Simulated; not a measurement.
**Run report: Mo, single-point calculation**

Mo (slab, 13 atoms in the cell), computed with DFT PBEsol, scalar-relativistic, plane waves, PAW, no spin polarisation.

The structure derives from an entry of the Crystallography Open Database. It belongs to a series of runs on one base structure; here: (1 1 1) slab cut from the bulk. Figures and captions count atoms from 1; the log counts them from 0 in places.

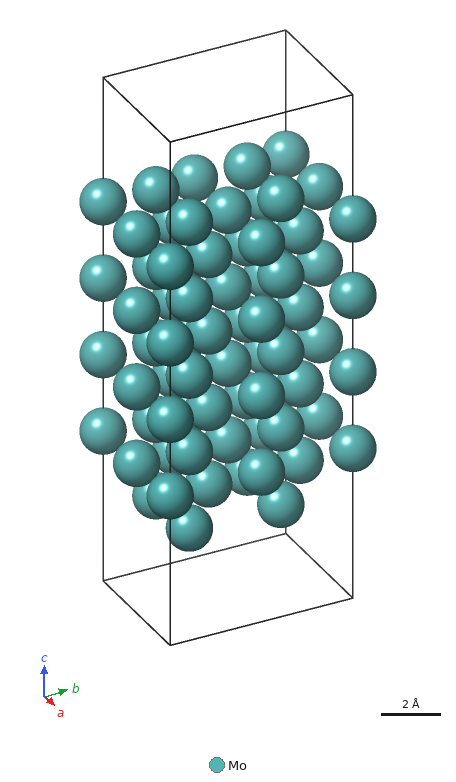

**Figure 1.** The structure as given in the input (spheres-only view of the 2 × 2 repeat of the cell, with the vacuum cut short, seen slightly off an axis). An atom can appear more than once, as a periodic image.

Input file
```yaml
crystal:
  lattice:
    - [4.4255081942, 0.0, 0.0]
    - [-2.2127540971, 3.8326025208, 0.0]
    - [0.0, 0.0, 25.8402369282]
  atoms:
    - { symbol: Mo, position: [0.6666666667, 0.3333333333, 0.2902450167] }
    - { symbol: Mo, position: [0.3333333333, 0.6666666667, 0.3252041806] }
    - { symbol: Mo, position: [0.0, 0.0, 0.3601633445] }
    - { symbol: Mo, position: [0.6666666667, 0.3333333333, 0.3951225084] }
    - { symbol: Mo, position: [0.3333333333, 0.6666666667, 0.4300816722] }
    - { symbol: Mo, position: [0.0, 0.0, 0.4650408361] }
    - { symbol: Mo, position: [0.6666666667, 0.3333333333, 0.5] }
    - { symbol: Mo, position: [0.3333333333, 0.6666666667, 0.5349591639] }
    - { symbol: Mo, position: [0.0, 0.0, 0.5699183278] }
    - { symbol: Mo, position: [0.6666666667, 0.3333333333, 0.6048774916] }
    - { symbol: Mo, position: [0.3333333333, 0.6666666667, 0.6398366555] }
    - { symbol: Mo, position: [0.0, 0.0, 0.6747958194] }
    - { symbol: Mo, position: [0.6666666667, 0.3333333333, 0.7097549833] }
basis:
  ecutwfc: 420
kpoints:
  mp_grid: { grid: [9, 9, 1] }
hamiltonian:
  xc: pbesol
scf:
  occupations: { method: gaussian, width: 0.1 }
output:
  forces: true
  stress: true
  eigenvalues: true
efield:
  axis: 3
  dipole_correction: true
  ramp_width: 0.04
```

Launch command:
```bash
dft run input.yaml --threads 2 --pin off --max-ram 5120MiB --backend cpu --events-out ev --progress --plain --runs-dir out
```

Output
```
Engine: dft, aarch64-unknown-linux-gnu
Pseudopotentials: kind: paw
Pseudopotential: Mo, paw, valence charge 14, recommended cutoff 420 eV (normal), Mo.paw
Functional definition: PBEsol
  exchange = pbesol_x
  correlation = pbesol_c
Crystal: 13 atoms, lattice volume = 438.282 Å³
Basis set: ecut = 420 eV, 8649 PW (Γ), exchange–correlation on 60×60×360 points (8 copies of the dense FFT grid, shifted against one another)
Bands: 110, of which v1, the nominal top of the filled ones, is band 91 counted from 1 (90 counted from 0)
Symmetry: 6 space group operations
k-points: 12 of 81 (time reversal used)
Non-local potential: Mo, projectors of the file, l = 0: 3, l = 1: 2, l = 2: 2, l = 3: 1
PAW form: soft (Blöchl's): semilocal exchange-correlation on the pseudo side does not see the compensation charge
PAW frozen core: Mo, regenerated for the run's functional, and the local potential with it (the file was generated under x = pbe(κ = 0.804, μ = 0.2195149727645171), c = pbe(β = 0.06672455060314922))
PAW one-centre angular grid: Mo, 590 points (default); XC on 64 Gauss nodes
Initial density: superposition of atomic densities (neutral atoms: chi_scale 0, normalization atom), corrected by the library's trained network
Initial wavefunctions: pseudopotential atomic-orbital guess
Functional: x = pbesol(κ = 0.804, μ = 0.12345679012345678), c = pbesol(β = 0.046)
SCF iter   1: F=—  HF=-63659.318251 eV  |F-HF|=—  |Δ(HF+E_count)|=         —  Δρ=8.17e-3  dr2=2.26e0  ethr=1.77e-3  p=0.000 e·Å  D=9.74e-14 V/Å  ΔV_dip=-0.00 eV  dr2_dipole=1.21e-8  V_vac-E_F(+/−)=3.71/3.71 eV  ⟨swp⟩=8.5  Hψ=6285  notcnv=0
efield: sawtooth ramp at fractional position 0.9800 (placed from the atoms, in the widest stretch of the axis that holds none; the zero of the levels goes with the place), width 0.0400; the density the first Hamiltonian is built on has a dipole p = 0.000 e·Å; the dipole correction subtracts the counter field D = 9.74e-14 V/Å, which shifts the + side's vacuum level by -0.00 eV against the − side's; the planar-averaged density in the ramp window peaks in size at 3.4e-5 e/Å³
preconditioner: auto → LDOS  [metal: Δε(μ)=0.007 eV  Ē_g=3.899 eV  σ=0.100 eV  W_gap=0.04  n_scr=96 (ndim 8)  ℏωp=15.7 eV  f_vac=0.470  D(μ)=10.84/eV (n_scr^D=82)  β→1.0]
SCF iter   2: F=—  HF=-63659.276554 eV  |F-HF|=—  |Δ(HF+E_count)|=   4.17e-2  Δρ=5.36e-3  dr2=2.92e-1  ethr=1.24e-3  p=0.000 e·Å  D=1.33e-6 V/Å  ΔV_dip=-0.00 eV  dr2_dipole=3.53e-8  V_vac-E_F(+/−)=3.72/3.72 eV  ⟨swp⟩=2.0  Hψ=1627  notcnv=0  defer=105
SCF iter   3: F=—  HF=-63659.252850 eV  |F-HF|=—  |Δ(HF+E_count)|=   2.37e-2  Δρ=2.29e-3  dr2=5.25e-2  ethr=1.60e-4  p=0.000 e·Å  D=3.14e-7 V/Å  ΔV_dip=-0.00 eV  dr2_dipole=5.22e-10  V_vac-E_F(+/−)=3.72/3.72 eV  ⟨swp⟩=2.1  Hψ=1792  notcnv=0  defer=107
SCF iter   4: F=—  HF=-63659.247907 eV  |F-HF|=—  |Δ(HF+E_count)|=   4.94e-3  Δρ=2.69e-4  dr2=9.09e-4  ethr=2.88e-5  p=0.000 e·Å  D=2.66e-7 V/Å  ΔV_dip=-0.00 eV  dr2_dipole=5.09e-11  V_vac-E_F(+/−)=3.72/3.72 eV  ⟨swp⟩=2.3  Hψ=1687  notcnv=0  defer=107
SCF iter   5: F=—  HF=-63659.247818 eV  |F-HF|=—  |Δ(HF+E_count)|=   8.87e-5  Δρ=1.61e-4  dr2=2.86e-4  ethr=4.99e-7  p=0.000 e·Å  D=1.50e-7 V/Å  ΔV_dip=-0.00 eV  dr2_dipole=1.00e-10  V_vac-E_F(+/−)=3.72/3.72 eV  ⟨swp⟩=3.0  Hψ=2073  notcnv=0  defer=107
SCF iter   6: F=—  HF=-63659.247813 eV  |F-HF|=—  |Δ(HF+E_count)|=   5.09e-6  Δρ=5.90e-5  dr2=3.01e-5  ethr=1.57e-7  p=0.000 e·Å  D=1.27e-7 V/Å  ΔV_dip=-0.00 eV  dr2_dipole=6.22e-12  V_vac-E_F(+/−)=3.72/3.72 eV  ⟨swp⟩=2.0  Hψ=1505  notcnv=0  defer=107
SCF iter   7: F=—  HF=-63659.248494 eV  |F-HF|=—  |Δ(HF+E_count)|=   6.81e-4  Δρ=1.65e-5  dr2=2.98e-6  ethr=1.66e-8  p=0.000 e·Å  D=1.04e-7 V/Å  ΔV_dip=-0.00 eV  dr2_dipole=2.00e-13  V_vac-E_F(+/−)=3.72/3.72 eV  ⟨swp⟩=2.1  Hψ=1779  notcnv=0  defer=24
SCF iter   8: F=—  HF=-63659.248495 eV  |F-HF|=—  |Δ(HF+E_count)|=   5.65e-7  Δρ=6.17e-6  dr2=2.68e-7  ethr=1.64e-9  p=0.000 e·Å  D=7.75e-8 V/Å  ΔV_dip=-0.00 eV  dr2_dipole=1.14e-13  V_vac-E_F(+/−)=3.72/3.72 eV  ⟨swp⟩=2.2  Hψ=1671  notcnv=0  defer=24
SCF iter   9: F=-63659.248495 eV  HF=-63659.248495 eV  |F-HF|=1.82e-8  |Δ(HF+E_count)|=   1.44e-7  Δρ=2.22e-6  dr2=3.84e-8  ethr=5.49e-11  p=0.000 e·Å  D=4.63e-8 V/Å  ΔV_dip=-0.00 eV  dr2_dipole=2.04e-14  V_vac-E_F(+/−)=3.72/3.72 eV  ⟨swp⟩=13.8  Hψ=6476  notcnv=0
SCF 1 converged in 9 iterations: F = -63659.248495 eV  dr2 = 3.84e-8
  greatest PAW one-centre occupation: 0.999 electrons in one spin orbital (limit 2), on the Mo atom at site 1 (counted from 0), in its partial waves of l = 0
```

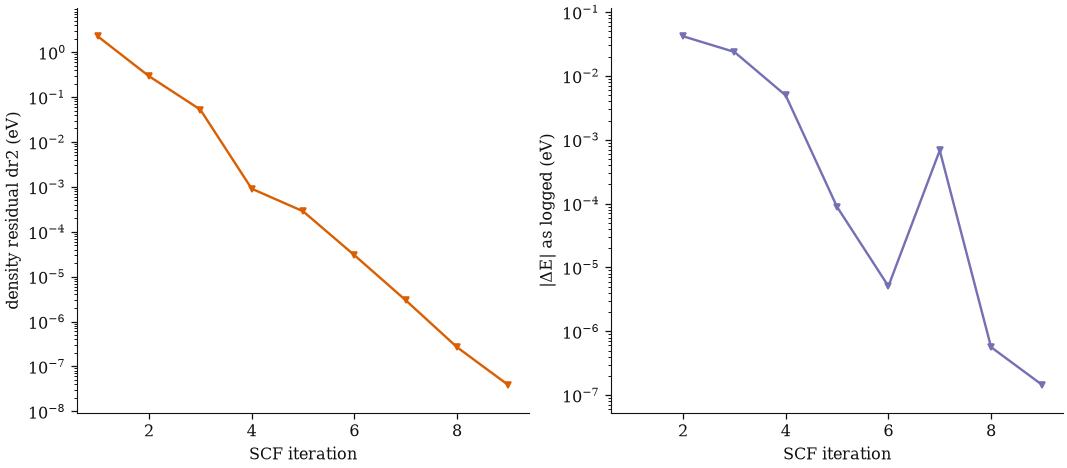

**Figure 2.** Convergence of the self-consistent field: density residual dr2 and size of the energy change against the SCF iteration. The residual falls at every step.

```
SCF converged after 9 iterations
Free energy (F): -63659.248495 eV
Harris-Foulkes:  -63659.248495 eV  (|F-HF|=1.82e-8)
Internal energy: -63659.194523 eV  (E = F + TS)
E sigma→0 (E₀):  -63659.221509 eV
Entropy (-TS):   -0.053972 eV (-4.152 meV/atom)
Fermi energy:    7.746742 eV
Dipole field:    D = 0.000000 V/Å  (p = 0.000000 e·Å, saw-weighted, corrected)
Work function:   Φ+ = 3.7217 eV   Φ− = 3.7217 eV
Levels:          The Fermi level and band energies are counted from a zero that moves with the ramp; work functions are not
--- Per-component energies (eV) ---
  E_band       = -3112.364875
  E_kinetic    = 5720.386880
  E_local      = -235892.565405  (includes V_loc(G=0)·N_el)
  E_nonlocal   = 1886.677554
  E_hartree    = 115009.248773
  E_xc         = -2361.051328
  E_vxc        = -2956.551502  (∫ρ·V_xc dr)
  E_paw        = -40870.894110  (= ΣΔE_a)
  E_vpaw       = -1888.844097  (= ΣTr[D̂ρ^β])
  E_aug_tail   = 0.000523  (compensation charges beyond the density's cutoff)
  E_efield     = 0.000000  (sawtooth field / dipole correction)
  E_vefield    = 0.000000  (∫n·V_field dr)
  E_ewald      = 92846.281697
  E_core_change = 2.720891  (= ΣΔE_core)
  E_smearing   = -0.053972  (= −TS)
  E_closure    = -0.000000  (closes the sum)
  Σ components = -63659.248495   (vs F -63659.248495, Δ=0.00e0)
--- Forces (eV/Å), atoms counted from 1 ---
  atom   1  Mo    -0.00000000     0.00000000     2.27176698
  atom   2  Mo     0.00000000    -0.00000000     0.01964071
  atom   3  Mo     0.00000000    -0.00000000    -1.03853879
  atom   4  Mo     0.00000000    -0.00000000    -0.90849091
  atom   5  Mo     0.00000000    -0.00000000    -0.46879336
  atom   6  Mo     0.00000000    -0.00000000    -0.09696992
  atom   7  Mo    -0.00000000    -0.00000000     0.00000011
  atom   8  Mo    -0.00000000     0.00000000     0.09697026
  atom   9  Mo    -0.00000000     0.00000000     0.46879294
  atom  10  Mo     0.00000000     0.00000000     0.90849087
  atom  11  Mo     0.00000000     0.00000000     1.03853812
  atom  12  Mo     0.00000000     0.00000000    -0.01964026
  atom  13  Mo     0.00000000    -0.00000000    -2.27176651
  max |Σ_I F_I| component: 2.50e-7 eV/Å
--- Stress (GPa, compression-positive) ---
       -4.888008      -0.000000       0.000000
        0.000000      -4.888008      -0.000000
        0.000000      -0.000000      -3.840223
  P = ⅓ Tr σ = -4.5387 GPa (-45.387 kbar)
--- Band table (eV; the first three rows and the last of 12) ---
  k-point 0: bands = ["-53.4380", "-53.3803", "-53.2677", "-53.2266", "-53.1901", "-53.1072", "-53.1033", "-53.0739", "-53.0318", "-53.0184", "-52.9785", "-52.8627", "-52.8620", "-27.7808", "-27.7738", "-27.7738", "-27.7607", "-27.7433", "-27.7433", "-27.7354", "-27.7354", "-27.6782", "-27.6782", "-27.6328", "-27.5775", "-27.5775", "-27.5337", "-27.4519", "-27.4129", "-27.4129", "-27.3731", "-27.2980", "-27.2980", "-27.2349", "-27.1421", "-27.1421", "-27.1087", "-27.0659", "-26.9841", "-26.9841", "-26.9561", "-26.9189", "-26.9125", "-26.8506", "-26.8506", "-26.7508", "-26.7280", "-26.7280", "-26.6469", "-26.6469", "-26.6439", "-26.6439", "0.7663", "1.6731", "2.4047", "2.4047", "2.8555", "3.1344", "3.1344", "4.0454", "4.1289", "4.1289", "4.1780", "4.2739", "4.7008", "4.7008", "4.7207", "4.7207", "5.0224", "5.0224", "5.0513", "5.1297", "5.1536", "5.1536", "5.1820", "5.1820", "5.2713", "5.5180", "5.5180", "5.7355", "5.8595", "5.8595", "6.1866", "6.1866", "6.4728", "6.4728", "6.4923", "6.4923", "6.5249", "6.7593", "7.1571", "7.7900", "8.4424", "8.9598", "8.9678", "8.9678", "8.9839", "8.9839", "9.3033", "9.3033", "9.3372", "9.3372", "9.5175", "9.5175", "9.8017", "9.8017", "10.0843", "10.0843", "10.1365", "10.1365"]
  k-point 1: bands = ["-53.4274", "-53.3712", "-53.2610", "-53.2246", "-53.1909", "-53.1113", "-53.1062", "-53.0774", "-53.0317", "-53.0193", "-52.9854", "-52.8680", "-52.8674", "-27.8876", "-27.8609", "-27.8103", "-27.8074", "-27.7853", "-27.7832", "-27.6892", "-27.6835", "-27.6294", "-27.6283", "-27.6209", "-27.5655", "-27.5476", "-27.5161", "-27.4785", "-27.3918", "-27.3835", "-27.3491", "-27.2826", "-27.2717", "-27.2217", "-27.1332", "-27.1306", "-27.0823", "-27.0622", "-26.9775", "-26.9755", "-26.9661", "-26.9111", "-26.9038", "-26.8485", "-26.8459", "-26.7716", "-26.7459", "-26.7287", "-26.6734", "-26.6633", "-26.6461", "-26.6432", "0.9457", "1.8183", "2.5149", "2.5347", "2.8941", "3.2034", "3.2397", "3.7763", "3.9217", "4.1003", "4.2043", "4.2121", "4.3232", "4.4945", "4.5443", "4.7421", "4.8424", "4.8703", "4.9707", "5.0288", "5.1160", "5.2721", "5.4205", "5.5083", "5.6060", "5.6879", "5.7194", "5.9549", "5.9600", "6.0537", "6.1778", "6.2459", "6.4230", "6.5799", "6.6223", "6.6556", "6.7306", "6.8025", "7.2132", "7.8419", "8.4063", "8.7636", "8.8968", "8.9012", "8.9241", "8.9949", "9.0296", "9.1178", "9.2856", "9.4315", "9.5141", "9.5598", "9.6675", "9.6902", "9.7690", "9.8937", "10.0550", "10.0629"]
  k-point 2: bands = ["-53.3977", "-53.3457", "-53.2431", "-53.2206", "-53.1936", "-53.1234", "-53.1146", "-53.0876", "-53.0323", "-53.0195", "-53.0028", "-52.8823", "-52.8818", "-28.0046", "-27.9208", "-27.8987", "-27.8925", "-27.8224", "-27.8106", "-27.7286", "-27.7239", "-27.6558", "-27.5910", "-27.5453", "-27.5328", "-27.4754", "-27.4592", "-27.3975", "-27.3602", "-27.3361", "-27.3129", "-27.2417", "-27.2365", "-27.1870", "-27.1529", "-27.1000", "-27.0602", "-27.0252", "-26.9870", "-26.9606", "-26.9331", "-26.8963", "-26.8782", "-26.8684", "-26.8442", "-26.8349", "-26.7800", "-26.7316", "-26.7156", "-26.6970", "-26.6442", "-26.6413", "1.4509", "2.2170", "2.8370", "2.9024", "2.9537", "3.2945", "3.4591", "3.5385", "3.5489", "3.8265", "3.9722", "4.1275", "4.2925", "4.3793", "4.4499", "4.5180", "4.6474", "4.8502", "4.9400", "4.9627", "5.0690", "5.3593", "5.4971", "5.7108", "5.8298", "5.8972", "6.0229", "6.0571", "6.0609", "6.1942", "6.3014", "6.4321", "6.7181", "6.8202", "6.8775", "7.0642", "7.0813", "7.2517", "7.5438", "8.0288", "8.0991", "8.1446", "8.5696", "8.6419", "8.7228", "8.8087", "8.9312", "9.0136", "9.0713", "9.1075", "9.1668", "9.3916", "9.4183", "9.5352", "9.7168", "9.7865", "9.8022", "9.9467"]
  k-point 11: bands = ["-53.2667", "-53.2667", "-53.2201", "-53.2094", "-53.2094", "-53.1751", "-53.1333", "-53.1043", "-53.1043", "-53.0031", "-53.0031", "-52.9286", "-52.9285", "-28.0034", "-27.9970", "-27.9970", "-27.8651", "-27.8651", "-27.8644", "-27.8166", "-27.8166", "-27.8048", "-27.7808", "-27.5518", "-27.5518", "-27.3590", "-27.3590", "-27.3025", "-27.2789", "-27.2246", "-27.2246", "-27.2196", "-27.1549", "-27.1549", "-27.0752", "-27.0671", "-27.0671", "-27.0300", "-26.9765", "-26.9765", "-26.9381", "-26.9063", "-26.9063", "-26.8359", "-26.8070", "-26.8070", "-26.7780", "-26.7191", "-26.7158", "-26.7158", "-26.6613", "-26.6613", "2.9141", "2.9452", "2.9452", "3.2956", "3.2956", "3.3111", "3.5550", "3.6491", "3.6491", "4.0060", "4.0060", "4.2601", "4.5395", "4.8514", "4.8514", "4.9054", "4.9131", "4.9131", "5.1211", "5.1211", "5.3662", "5.4932", "5.4932", "5.6083", "5.6238", "5.8854", "5.8854", "5.8934", "6.0013", "6.0013", "6.1616", "6.4721", "6.4721", "6.7831", "6.7831", "7.0974", "7.0974", "7.2502", "7.6013", "8.0667", "8.0667", "8.0825", "8.3017", "8.3097", "8.3097", "8.4684", "8.4684", "8.5664", "8.5664", "8.6094", "8.7549", "8.9180", "8.9438", "8.9438", "9.4761", "9.4761", "9.9323", "10.0567"]
```

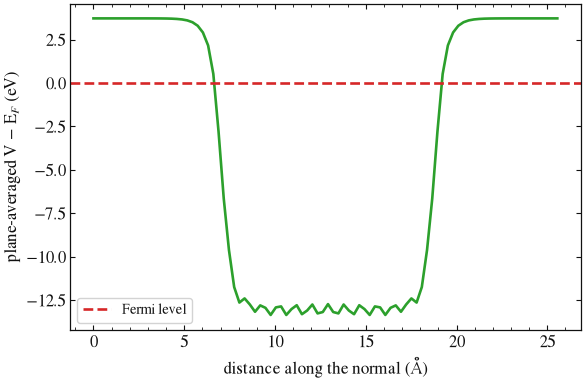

**Figure 3.** Plane average of the electrostatic potential energy of an electron across the cell, from the Fermi level. The vacuum level lies 3.72 eV above the Fermi level.

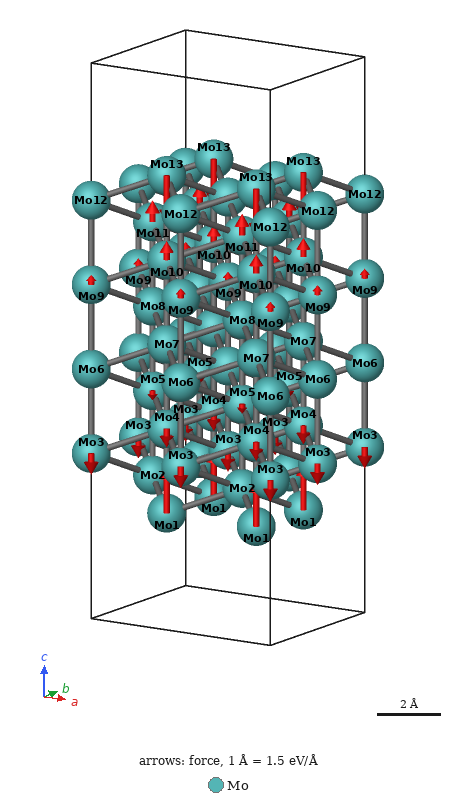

**Figure 4.** Forces on the atoms as red arrows (ball-and-stick view of the 2 × 2 repeat of the cell, with the vacuum cut short, seen slightly off an axis; atoms are numbered from 1 in the order of the input); the smallest are left out. The largest act on Mo1, Mo13 (2.27 eV/Å); Mo3, Mo11 (1.04 eV/Å); Mo4, Mo10 (0.91 eV/Å). The geometry is not a stationary point of this energy.

Key numbers

- outcome: converged
- electrons treated: 182
- free energy: −63659.2485 eV
- work function, top face: 3.72 eV
- work function, bottom face: 3.72 eV
- Fermi energy: 7.747 eV
- gap on the k-point mesh: none (metallic)
- work function (upper face): 3.72 eV
- largest force (length of the vector): 2.272 eV/Å
- hardware: 2 threads of Arm Neoverse V2, 24 GiB of memory available, shared host
- wall time: 32 s (CPU time 62 s)
- peak memory: 0.98 GiB
